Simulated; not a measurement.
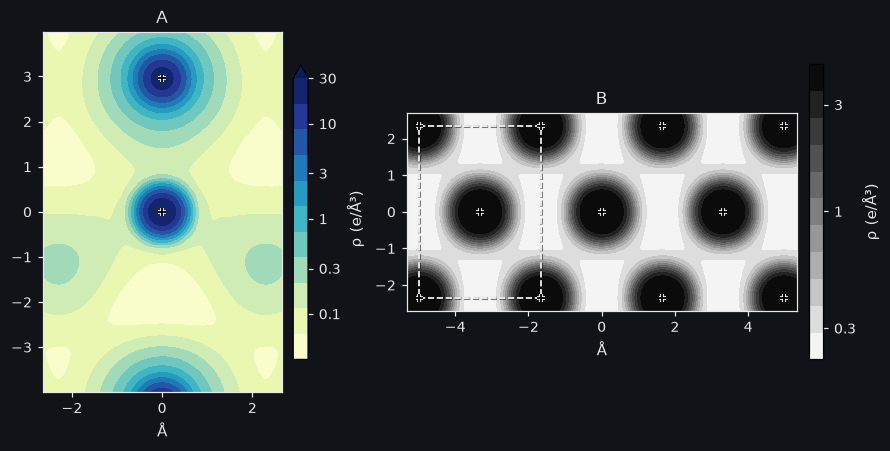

The valence pseudo-density of 2 systems, each on a plane through atoms (crosses mark nuclei in the plane).

Level of theory: DFT PBE, scalar-relativistic, plane waves, PAW.

System 1: Ta, the (101) plane of the conventional cell. Space group Im-3m; a cell that goes back to a database of computed crystals (as listed there, or changed since), not necessarily the ambient phase; computed without spin polarisation.

System 2: Mg₃Sb₂, the (100) plane of the conventional cell. Space group P-3m1.

```
CELL_PARAMETERS angstrom
4.59387 0.00000 0.00000
-2.29693 3.97841 0.00000
0.00000 0.00000 7.27428
ATOMIC_POSITIONS crystal
Mg 0.33333 0.66667 0.63196
Mg 0.66667 0.33333 0.36804
Mg 0.00000 0.00000 0.00000
Sb 0.33333 0.66667 0.22563
Sb 0.66667 0.33333 0.77437
```

> Match each panel to its system.

Panel A is system 2, Mg₃Sb₂: the plane holds Mg and Sb. Mg–Sb (2.96 Å): ρ is about 0.23 e/Å³ halfway, with its minimum of 0.15 e/Å³ about 1.1 Å from Mg. Panel B is system 1, Ta: the plane holds Ta. Ta–Ta (2.87 Å): ρ at the midpoint is about 0.3 e/Å³.

Timing: of two timed runs behind this (PBE cell relaxation), the shorter took 6.6 s of wall time and the longer 66 s, on one thread of Intel Xeon 6975P-C (Granite Rapids). The hosts were shared, so the times are rough. The program was a development build.
